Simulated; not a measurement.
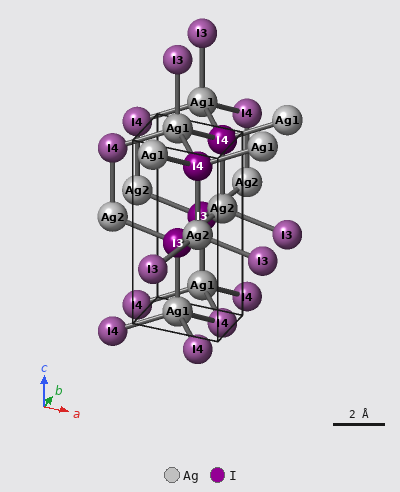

Fig. 1: The structure as given in the input (ball-and-stick view of the cell of the calculation, repeated 1 × 2 × 1, seen slightly off an axis; neighbours outside the cell are drawn fainter; atoms are numbered from 1 in the order of the input).

# AgI: a changed input and its effect

System: AgI (P6₃mc, 4 atoms in the cell).
Method of run 1: DFT, r2SCAN, dispersion d3bjatm, plane waves, PAW, Ueff = 2 eV on Ag d, no spin polarisation.

The structure derives from a Materials Project entry. Text and figures count atoms from 1; the logs count them from 0 in places.

### Input file, run 1
```yaml
crystal:
  lattice:
    - [4.5217920101, 0.0, 0.0]
    - [-2.2608960051, 3.9159867514, 0.0]
    - [0.0, 0.0, 7.3993997134]
  atoms:
    - { symbol: Ag, position: [0.3333333333, 0.6666666667, 0.0026667967] }
    - { symbol: Ag, position: [0.6666666667, 0.3333333333, 0.5026667967] }
    - { symbol: I, position: [0.3333333333, 0.6666666667, 0.3772332033] }
    - { symbol: I, position: [0.6666666667, 0.3333333333, 0.8772332033] }
basis:
  ecutwfc: 500
kpoints:
  mp_grid: { grid: [6, 6, 4] }
hamiltonian:
  xc: r2scan
  hubbard: { sites: [{ species: Ag, l: d, u_eff: 2.0 }], double_counting: fll }
  dispersion: d3bjatm
scf:
  occupations: { method: gaussian, width: 0.02 }
output:
  forces: true
  eigenvalues: true
  stress: true
```

Launched with:
```bash
dft run input.yaml --threads 1 --pin off --max-ram 2560MiB --backend cpu --events-out ev --progress --plain --runs-dir out
```

Hardware: 1 thread of Arm Neoverse V2, 24 GiB of memory available, shared host.

### Output, shortened to warnings, some set-up lines, iterations and results (run 1)
```
Basis set: ecut = 500 eV, 3357 PW (Γ), exchange–correlation on 144×144×216 points (64 copies of the dense FFT grid, shifted against one another)
Symmetry: 12 space group operations
k-points: 21 of 144 (time reversal used)
Initial density: superposition of atomic densities (chi_scale 0.1, normalization cell, long waves of neutral atoms under a Hubbard term (reshape's long-wave potential 0.00 eV rms, cloud 2.84 Å wide))
[...]
SCF iter   1: F=—  HF=-30267.040000 eV  |F-HF|=—  |Δ(HF+E_count)|=         —  Δρ=4.81e-2  dr2=4.40e0  dr2_τ=4.82e-2  ethr=3.10e-3  ⟨swp⟩=7.8  Hψ=3830  notcnv=0
SCF iter   2: F=—  HF=-30265.637161 eV  |F-HF|=—  |Δ(HF+E_count)|=    1.40e0  Δρ=1.38e-2  dr2=3.60e-1  dr2_τ=3.43e-2  ethr=3.10e-3  ⟨swp⟩=4.0  Hψ=2058  notcnv=0  defer=63
SCF iter   3: F=—  HF=-30265.563745 eV  |F-HF|=—  |Δ(HF+E_count)|=   7.34e-2  Δρ=5.53e-3  dr2=4.34e-2  dr2_τ=1.40e-3  ethr=5.00e-4  ⟨swp⟩=3.1  Hψ=1424  notcnv=0  defer=63
SCF iter   4: F=—  HF=-30265.569630 eV  |F-HF|=—  |Δ(HF+E_count)|=   5.88e-3  Δρ=1.33e-3  dr2=2.38e-3  dr2_τ=5.90e-5  ethr=6.02e-5  ⟨swp⟩=3.0  Hψ=1448  notcnv=0  defer=63
SCF iter   5: F=—  HF=-30265.570281 eV  |F-HF|=—  |Δ(HF+E_count)|=   6.51e-4  Δρ=3.95e-4  dr2=3.67e-4  dr2_τ=1.00e-5  ethr=3.31e-6  ⟨swp⟩=2.8  Hψ=1629  notcnv=0  defer=63
SCF iter   6: F=—  HF=-30265.570381 eV  |F-HF|=—  |Δ(HF+E_count)|=   1.00e-4  Δρ=1.37e-4  dr2=3.35e-5  dr2_τ=8.27e-7  ethr=5.09e-7  ⟨swp⟩=2.0  Hψ=1239  notcnv=0  defer=63
SCF iter   7: F=—  HF=-30265.570393 eV  |F-HF|=—  |Δ(HF+E_count)|=   1.23e-5  Δρ=3.44e-5  dr2=1.49e-6  dr2_τ=5.20e-8  ethr=4.65e-8  ⟨swp⟩=2.0  Hψ=1226  notcnv=0  defer=63
SCF iter   8: F=-30265.570394 eV  HF=-30265.570394 eV  |F-HF|=4.71e-8  |Δ(HF+E_count)|=   6.46e-7  Δρ=5.46e-6  dr2=6.01e-8  dr2_τ=1.42e-9  ethr=1.39e-10  ⟨swp⟩=11.9  Hψ=5295  …
SCF 1 converged in 8 iterations: F = -30265.570394 eV  dr2 = 6.01e-8
SCF converged after 8 iterations
Free energy (F): -30265.570394 eV
Harris-Foulkes:  -30265.570394 eV  (|F-HF|=4.71e-8)
Internal energy: -30265.570394 eV  (E = F + TS)
E sigma→0 (E₀):  -30265.570394 eV
Fermi energy:    8.023900 eV
--- Per-component energies (eV) ---
  E_band       = -1611.104256
  E_kinetic    = 1436.794970
  E_local      = -10858.258813  (includes V_loc(G=0)·N_el)
  E_nonlocal   = -12.152736
  E_hartree    = 5155.044074
  E_xc         = -596.380987
  E_vxc        = -802.191141  (∫ρ·V_xc dr)
  E_hubbard    = 0.084725  (on-site DFT+U / exact-exchange correction)
  E_vhub       = -19.745379  (the Hubbard potential's part of the band-sum identity)
  E_paw        = -17528.745772  (= ΣΔE_a)
  E_vpaw       = -1719.757760  (= ΣTr[D̂ρ^β])
  E_aug_tail   = 0.000040  (compensation charges beyond the density's cutoff)
  E_vtau       = 54.115131  (kinetic-family band-sum trace: ∫τ·v_τ [+ j·A + Jᵃ·Aᵃ] dr)
  E_ewald      = -7860.494374
  E_disp       = -0.589006  (pairwise vdW)
  E_core_change = -0.872515  (= ΣΔE_core)
  E_smearing   = -0.000000  (= −TS)
  E_closure    = -0.000000  (closes the sum)
  Σ components = -30265.570394   (vs F -30265.570394, Δ=0.00e0)
--- Forces (eV/Å), atoms counted from 1 ---
  atom   1  Ag    -0.00000000    -0.00000000     0.00747953
  atom   2  Ag     0.00000000     0.00000000     0.00747953
  atom   3  I      0.00000000    -0.00000000    -0.00747895
  atom   4  I      0.00000000     0.00000000    -0.00747895
  max |Σ_I F_I| component: 1.16e-6 eV/Å
--- Stress (GPa, compression-positive) ---
        2.626689      -0.000000       0.000000
       -0.000000       2.626689      -0.000000
        0.000000      -0.000000       2.657980
  P = ⅓ Tr σ = 2.6371 GPa (26.371 kbar)
Occupation matrices written to [file]
```

For run 2 the input was changed thus:
```diff
+  band_path: { path: [VBM, CBM], npoints: 2 }
-  hubbard: { sites: [{ species: Ag, l: d, u_eff: 2.0 }], double_counting: fll }
-  dispersion: d3bjatm
+checkpoint:
+  read: start.run
+  write: ck
+  compress: false
+  write_wavefunctions: false
+  write_every: 100000
```

Predict how the results change.

The total energies belong to different models, so their difference says nothing on which is more stable or more accurate. The gap on the mesh goes from 2.13 to 1.87 eV. The pressure goes from 2.64 to 2.98 GPa. On the same kind of shared host run 2 took about 2 times as long.

### Output, shortened to warnings, some set-up lines, iterations and results (run 2)
```
Basis set: ecut = 500 eV, 3357 PW (Γ), exchange–correlation on 144×144×216 points (64 copies of the dense FFT grid, shifted against one another)
Symmetry: 12 space group operations
k-points: 21 of 144 (time reversal used)
Initial density: read from a saved state, or passed on in memory by an earlier SCF of this step, an earlier step, the calling program or the single point that the run made first
[...]
SCF iter   1: F=—  HF=-30265.072499 eV  |F-HF|=—  |Δ(HF+E_count)|=         —  Δρ=1.09e-6  dr2=7.51e-10  dr2_τ=1.19e-10  ethr=3.69e-7  ⟨swp⟩=3.6  Hψ=6438  notcnv=0
SCF iter   2: F=—  HF=-30265.072502 eV  |F-HF|=—  |Δ(HF+E_count)|=   2.62e-6  Δρ=8.36e-7  dr2=6.13e-10  dr2_τ=1.60e-10  ethr=1.04e-12  ⟨swp⟩=8.6  Hψ=4119  notcnv=0
SCF iter   3: F=-30265.072502 eV  HF=-30265.072502 eV  |F-HF|=8.73e-11  |Δ(HF+E_count)|=  8.37e-11  Δρ=5.03e-7  dr2=2.12e-10  dr2_τ=2.82e-11  ethr=1.00e-12  ⟨swp⟩=1.0  …
SCF 1 converged in 3 iterations: F = -30265.072502 eV  dr2 = 2.12e-10
NSCF: frozen V_eff on 28 k-points
NSCF: frozen V_eff on 28 k-points
NSCF: frozen V_eff on 2 k-points
NSCF: frozen V_eff on 3 k-points
NSCF: frozen V_eff on 3 k-points
NSCF: frozen V_eff on 3 k-points
NSCF: frozen V_eff on 3 k-points
NSCF: frozen V_eff on 3 k-points
NSCF: frozen V_eff on 3 k-points
SCF converged after 3 iterations
Free energy (F): -30265.072502 eV
Harris-Foulkes:  -30265.072502 eV  (|F-HF|=8.73e-11)
Internal energy: -30265.072502 eV  (E = F + TS)
E sigma→0 (E₀):  -30265.072502 eV
Fermi energy:    8.144948 eV
--- Per-component energies (eV) ---
  E_band       = -1594.034588
  E_kinetic    = 1436.098317
  E_local      = -10854.794155  (includes V_loc(G=0)·N_el)
  E_nonlocal   = -12.480469
  E_hartree    = 5152.113228
  E_xc         = -596.298087
  E_vxc        = -802.073706  (∫ρ·V_xc dr)
  E_paw        = -17528.344486  (= ΣΔE_a)
  E_vpaw       = -1719.119490  (= ΣTr[D̂ρ^β])
  E_aug_tail   = 0.000039  (compensation charges beyond the density's cutoff)
  E_vtau       = 54.107765  (kinetic-family band-sum trace: ∫τ·v_τ [+ j·A + Jᵃ·Aᵃ] dr)
  E_ewald      = -7860.494374
  E_core_change = -0.872515  (= ΣΔE_core)
  E_smearing   = -0.000000  (= −TS)
  E_closure    = 0.000000  (closes the sum)
  Σ components = -30265.072502   (vs F -30265.072502, Δ=0.00e0)
--- Forces (eV/Å), atoms counted from 1 ---
  atom   1  Ag    -0.00000000     0.00000000     0.00693701
  atom   2  Ag     0.00000000    -0.00000000     0.00693701
  atom   3  I     -0.00000000     0.00000000    -0.00694082
  atom   4  I      0.00000000     0.00000000    -0.00694082
  max |Σ_I F_I| component: 7.61e-6 eV/Å
--- Stress (GPa, compression-positive) ---
        2.972019      -0.000000       0.000000
       -0.000000       2.972019      -0.000000
        0.000000      -0.000000       2.992841
  P = ⅓ Tr σ = 2.9790 GPa (29.790 kbar)
```

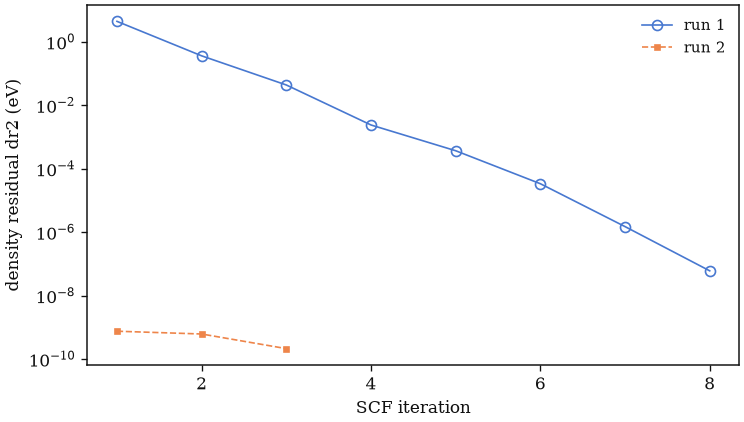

Fig. 2: Convergence of the two runs: density residual dr2 against the SCF iteration. Run 1 takes 8 iterations in all, and run 2 takes 3.

### The two runs side by side

| quantity | run 1 | run 2 |
| --- | --- | --- |
| outcome | converged | converged |
| free energy per atom (eV) | −7566.3926 | −7566.2681 |
| gap on the mesh (eV) | 2.13 | 1.87 |
| pressure (GPa) | 2.64 | 2.98 |
| largest force (eV/Å) | 0.007 | 0.007 |
| irreducible k-points | 21 | 21 |
| plane waves at Γ | 3357 | 3357 |
| wall time (shared host) | 20 s | 39 s |
